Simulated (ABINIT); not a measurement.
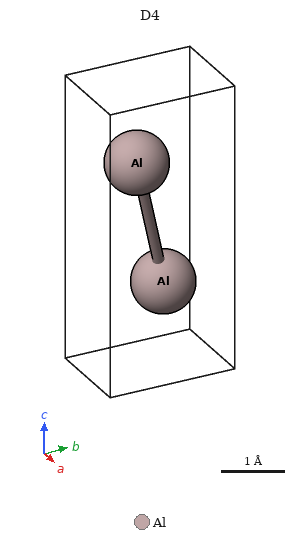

Solid Al (set up in P6_3/mmc), relaxed (cell and atoms) with several dispersion corrections. The picture shows the result with D4. A ball-and-stick model of the cell of the calculation, seen slightly off an axis.

Computed with ABINIT 10.8.3: PBE, JTH PAW PBE v2.0. Set-up: plane-wave cutoff 408.2 eV; k-point mesh 11 × 11 × 6; occupations fermi-dirac; smearing width 0.05 eV; optimiser LBFGS; force threshold 0.05 eV/Å; no spin polarisation.

| dispersion correction | volume (Å³/atom) | a (Å) | c (Å) |
| --- | --- | --- | --- |
| D4 | 15.922 | 2.812 | 4.649 |
| D3 | 16.229 | 2.828 | 4.686 |
| none | ? | ? | ? |
| D3(BJ) | 15.890 | 2.810 | 4.646 |

Estimate the missing row from the others, and compare with the calculation.

Answer. With none the volume is the largest of the series, above D3 (16.229). The calculation gives 16.664 Å³/atom (a = 2.856 Å, c = 4.717 Å). In order of volume: D3(BJ) < D4 < D3 < none; the spread is 4.9 %.

Each member starts from this one structure; whether another phase lies lower wasn't checked.

Wall-clock times with 2 atoms in the input: PBE+D3(BJ) cell relaxation, 34 s; PBE+D4 cell relaxation, 39 s; PBE+D3 cell relaxation, 40 s; PBE cell relaxation, 40 s. They ran on one thread of Arm Neoverse V1. Each time covers all that its run computed. The hosts were shared with other jobs.
